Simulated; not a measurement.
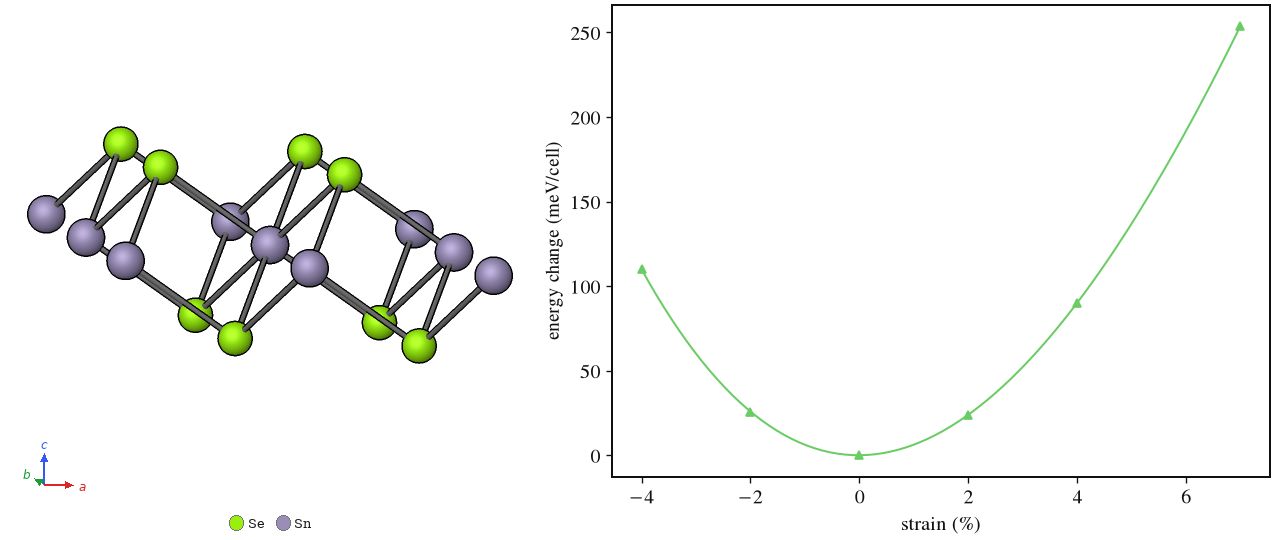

Computed with an electronic-structure code: a free-standing sheet under strain in its plane, atoms relaxed at each strain, energy counts from the given unstrained cell, the sheet is isolated along c, plane waves with PAW datasets, Γ-centred k mesh. Level: PBE with D3(BJ), no spin polarisation.

```csv
setting,value
wave cutoff,420 eV
k mesh,12×12×1
occupations,Gaussian
smearing width,0.02 eV
boundary,isolated
strain kind,biaxial
```

The given structure:
```xyz
3
Lattice="3.8247 0.0000 0.0000 -1.9123 3.3123 0.0000 0.0000 0.0000 32.3760" Properties=species:S:1:pos:R:3 pbc="T T T"
Se    1.9124    1.1041   14.5873
Sn    0.0000    0.0000   16.1880
Se    0.0000    2.2082   17.7887
```

Figure. Energy change against strain for SnSe₂ (a slab or sheet, periodic in two directions). The slab (repeated in the plane, vacuum cut away) is drawn beside the plot.

The energy rises on both sides of the starting structure, which is therefore a minimum along this path. The energy change is 110 meV/cell at strain −4 % and 254 meV/cell at 7 %; the lowest computed point is at strain 0 % (0 meV/cell), and no other minimum shows among the points.

Note: a crossing between the sampled k points may be missed; xc potential rough in thin density.

Input of one of the runs behind the figure:
```
crystal:
  lattice:
    - [3.9011726537, 0.0, 0.0]
    - [-1.9505863268, 3.3785146226, 0.0]
    - [0.0, 0.0, 32.3760079985]
  atoms:
    - { symbol: Se, position: [0.6666666667, 0.3333333333, 0.4505636622] }
    - { symbol: Sn, position: [0.0, 0.0, 0.5] }
    - { symbol: Se, position: [0.3333333333, 0.6666666667, 0.5494363378] }
  periodic: [true, true, false]
basis:
  ecutwfc: 420
kpoints:
  mp_grid: { grid: [12, 12, 1] }
  band_path:
    path:
      - [0, 0, 0]
      - [0.5, 0, 0]
      - [0.3333333333333, 0.3333333333333, 0]
      - [0, 0, 0]
    npoints: 8
hamiltonian:
  xc: pbe
  dispersion: d3bj
scf:
  occupations: { method: gaussian, width: 0.02 }
output:
  forces: true
  stress: true
  eigenvalues: true
  write_density: true
  write_potential: true
  elf: true
  volumetric_format: npy
relax:
  adjacent_minimum: "off"
  f_tol: 0.01
  max_steps: 40
```

Command:
```bash
dft run input.yaml --threads 2 --pin off --max-ram 5120MiB --backend cpu --events-out ev --progress --plain --runs-dir out
```

Wall time of the runs with 3 atoms in the input: PBE+D3(BJ) relaxation (5 runs), 30 to 40 s each; PBE+D3(BJ) cell relaxation, 38 s. They ran on 2 threads of Arm Neoverse V1. Each time covers all that its run computed. The hosts were shared with other jobs. The program was a development build.
